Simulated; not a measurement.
## SnO: band-structure calculation (part 2 of 2)

SnO (P4/nmm, 4 atoms in the cell); DFT HSE06, scalar-relativistic, plane waves, PAW, no spin polarisation; cutoff 420 eV, 6×6×4 k-mesh, Gaussian smearing of 0.02 eV. The structure comes from a database or a generator, so it may or may not be a known phase.

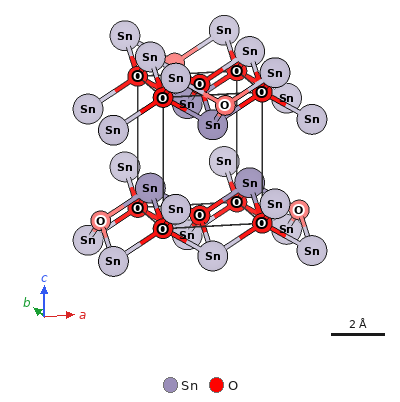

**Figure 1.** The input geometry (ball-and-stick view of the cell of the calculation, seen slightly off an axis; neighbours outside the cell are drawn fainter).

**Output, continued**
```
--- Forces (eV/Å), atoms counted from 1 ---
  atom   1  Sn     0.00000000     0.00000000    -0.62480981
  atom   2  Sn     0.00000000     0.00000000     0.62480981
  atom   3  O      0.00000000     0.00000000     0.00000000
  atom   4  O      0.00000000     0.00000000     0.00000000
  max |Σ_I F_I| component: 0.00e0 eV/Å
--- Stress (GPa, compression-positive) ---
       -4.612770       0.000000       0.000000
        0.000000      -4.612770       0.000000
        0.000000       0.000000      -3.172090
  P = ⅓ Tr σ = -4.1325 GPa (-41.325 kbar)
--- Band table (eV; the first three rows and the last of 30) ---
  k-point 0: bands = ["-15.5579", "-15.1365", "-15.1073", "-15.1073", "-15.0738", "-15.0445", "-15.0315", "-15.0116", "-15.0028", "-15.0028", "-13.6161", "-11.1042", "0.1483", "1.5639", "1.6292", "1.6292", "4.4795", "4.7783", "4.7783", "8.4463", "11.0893", "13.2585", "14.1307", "14.1307"]
  k-point 1: bands = ["-15.5533", "-15.1411", "-15.0983", "-15.0983", "-15.0700", "-15.0400", "-15.0353", "-15.0161", "-15.0126", "-15.0126", "-13.6046", "-11.1043", "-0.6907", "1.6650", "1.6650", "3.0490", "4.4533", "4.7740", "4.7740", "7.6272", "10.8444", "12.9794", "12.9794", "13.2982"]
  k-point 2: bands = ["-15.5486", "-15.1458", "-15.0865", "-15.0865", "-15.0651", "-15.0402", "-15.0315", "-15.0251", "-15.0251", "-15.0246", "-13.5931", "-11.1045", "-1.1463", "1.7014", "1.7014", "4.4276", "4.7682", "4.7682", "4.9228", "5.9704", "10.9285", "12.4347", "12.4347", "12.8397"]
  k-point 29: bands = ["-15.4517", "-15.4517", "-15.0841", "-15.0841", "-15.0799", "-15.0799", "-15.0197", "-15.0197", "-14.9844", "-14.9844", "-11.9667", "-11.9667", "-1.1618", "-1.1618", "2.4788", "2.4788", "5.4725", "5.4725", "5.7691", "5.7691", "11.5876", "11.5876", "12.9840", "12.9840"]
--- Löwdin populations: 4 sites ---
  site symbol       q [e]
     0     Sn     13.1103
     1     Sn     13.1103
     2      O      6.8156
     3      O      6.8156
  spilling = 0.003704 (of n_electrons = 40.000000)
```

**File populations.tsv**
```
# site	symbol	l	j	q
# orbitals = lowdin
# n_electrons = 40.000000
# spilling = 0.003704
0	Sn	0_5S	-	1.614548
0	Sn	1_5P	-	1.500765
0	Sn	2_4D	-	9.994979
1	Sn	0_5S	-	1.614548
1	Sn	1_5P	-	1.500765
1	Sn	2_4D	-	9.994979
2	O	0_2S	-	1.778619
2	O	1_2P	-	5.037005
3	O	0_2S	-	1.778619
3	O	1_2P	-	5.037005
```

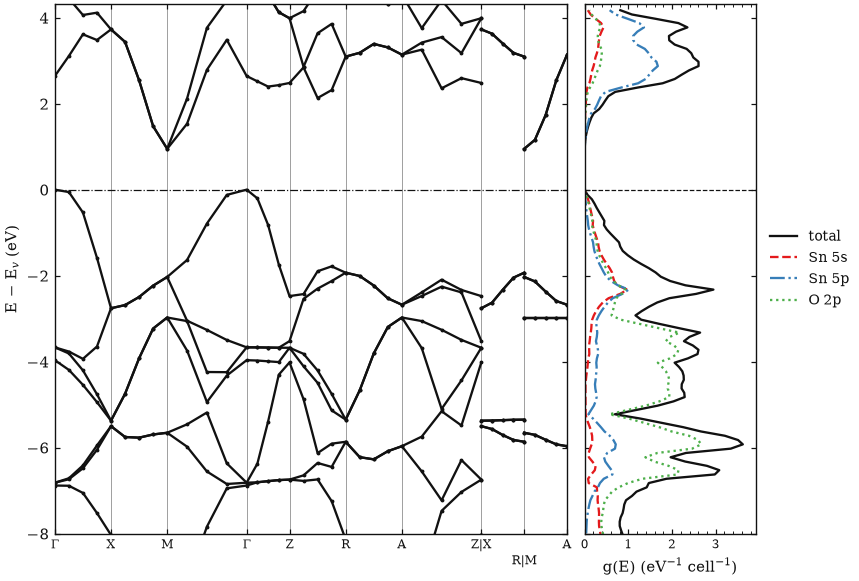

**Figure 2.** Band structure along Γ–X–M–Γ–Z–R–A–Z|X–R|M–A and density of states (projected on Löwdin-orthogonalised atomic shells), with energies from the valence-band top. There is a gap of 0.95 eV on this path, indirect, from Γ to M.

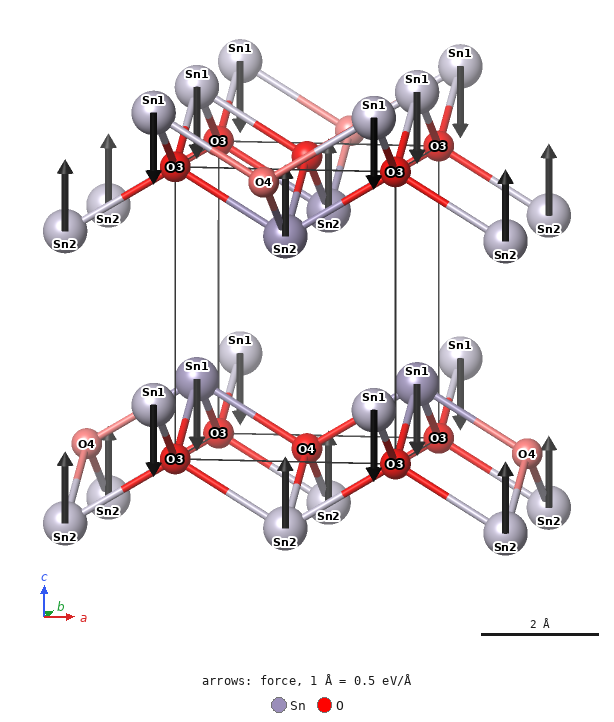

**Figure 3.** Forces on the atoms as black arrows (ball-and-stick view of the cell of the calculation, seen slightly off an axis; neighbours outside the cell are drawn fainter; atoms are numbered from 1 in the order of the input). The largest act on Sn1, Sn2 (0.62 eV/Å). The geometry is not a stationary point of this energy.

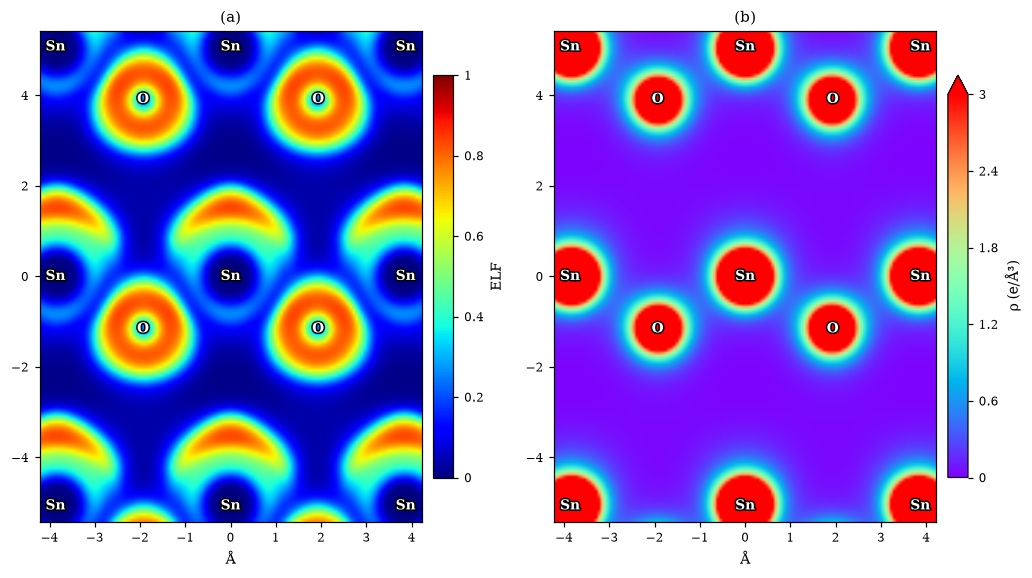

**Figure 4.** (a) ELF; (b) valence charge density (pseudo) on the (010) plane of the conventional cell. Sn–O (2.25 Å): ρ is about 0.44 e/Å³ halfway; the ELF is about 0.20 at the midpoint. Away from the nuclei the density in this plane falls to 0.01 e/Å³ at its lowest. The plotted fields are those of the smooth pseudo-waves, so they aren't physical inside the PAW spheres.

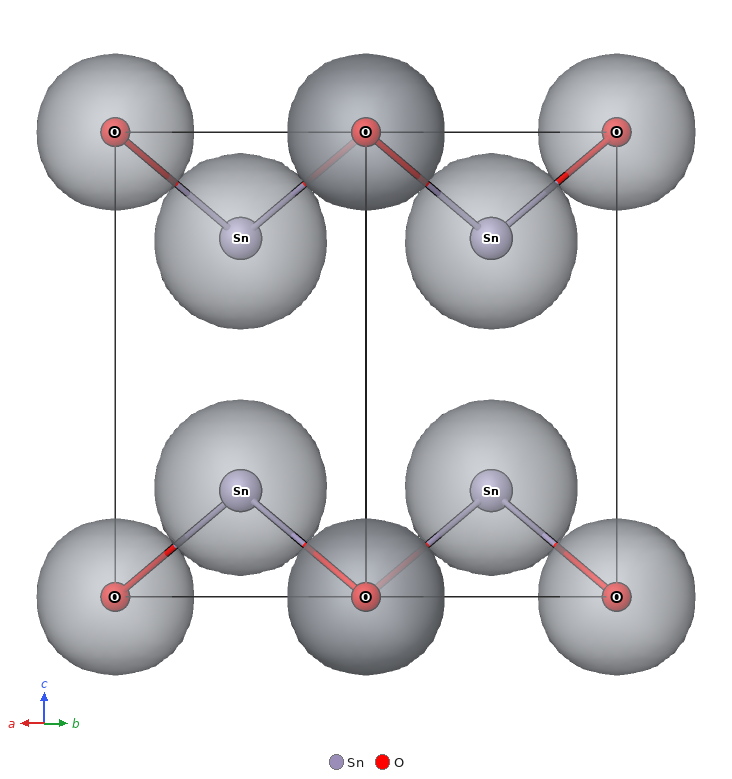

**Figure 5.** Isosurface of the valence charge density (pseudo) at 0.6 e/Å³ (grey), seen along [110]. Sticks mark near contacts. The outline is the cell set on symmetry axes. At this value the density breaks into separate islands; it holds about 75 % of the electrons treated as valence (semicore included). It is pinched off along the Sn–O (2.25 Å) contacts. On the grid the lowest density along these lines, outside the cores, is 0.44 e/Å³ (Sn–O, 2.25 Å).

This output came from the following input.

**The input**
```yaml
crystal:
  lattice:
    - [3.8677643025, 0.0, 0.0]
    - [0.0, 3.8677643025, 0.0]
    - [0.0, 0.0, 5.0699830525]
  atoms:
    - { symbol: Sn, position: [0.0, 0.5, 0.2287087015] }
    - { symbol: Sn, position: [0.5, 0.0, 0.7712912985] }
    - { symbol: O, position: [0.0, 0.0, 0.0] }
    - { symbol: O, position: [0.5, 0.5, 0.0] }
basis:
  ecutwfc: 420
kpoints:
  mp_grid: { grid: [6, 6, 4] }
  band_path:
    path:
      - [[0.0, 0.0, 0.0], [0.0, 0.5, 0.0], [0.5, 0.5, 0.0], [0.0, 0.0, 0.0], [0.0, 0.0, 0.5], [0.0, 0.5, 0.5], [0.5, 0.5, 0.5], [0.0, 0.0, 0.5]]
      - [[0.0, 0.5, 0.0], [0.0, 0.5, 0.5]]
      - [[0.5, 0.5, 0.0], [0.5, 0.5, 0.5]]
    npoints: 4
hamiltonian:
  xc: hse06
scf:
  occupations: { method: gaussian, width: 0.02 }
output:
  forces: true
  stress: true
  eigenvalues: true
  populations: true
  dos: { projected: true, de: 0.02 }
  bader: false
  write_density: true
  write_potential: true
  elf: true
  volumetric_format: npy
```

Launched with:
```bash
dft run input.yaml --threads 1 --pin off --max-ram 2560MiB --backend cpu --events-out ev --progress --plain --runs-dir out
```

**Key numbers**

| quantity | value |
| --- | --- |
| outcome | converged |
| space group (tolerance 0.01 Å) | P4/nmm (129) |
| electrons treated | 40 |
| free energy | −13190.8783 eV |
| Fermi energy | 8.921 eV |
| gap on the k-point mesh | 0.95 eV |
| gap on the band path | 0.95 eV |
| pressure | −4.13 GPa |
| largest force (length of the vector) | 0.625 eV/Å |
| hardware | 1 thread of Intel Xeon (Granite Rapids), 32 GiB of memory available, shared host |
| wall time | 9.6 min |
| peak memory | 2.2 GiB |

**Notes**

The program warns: the exchange loop's threshold is looser than advised for the stress; the SCF threshold is looser than advised for the printed stress.
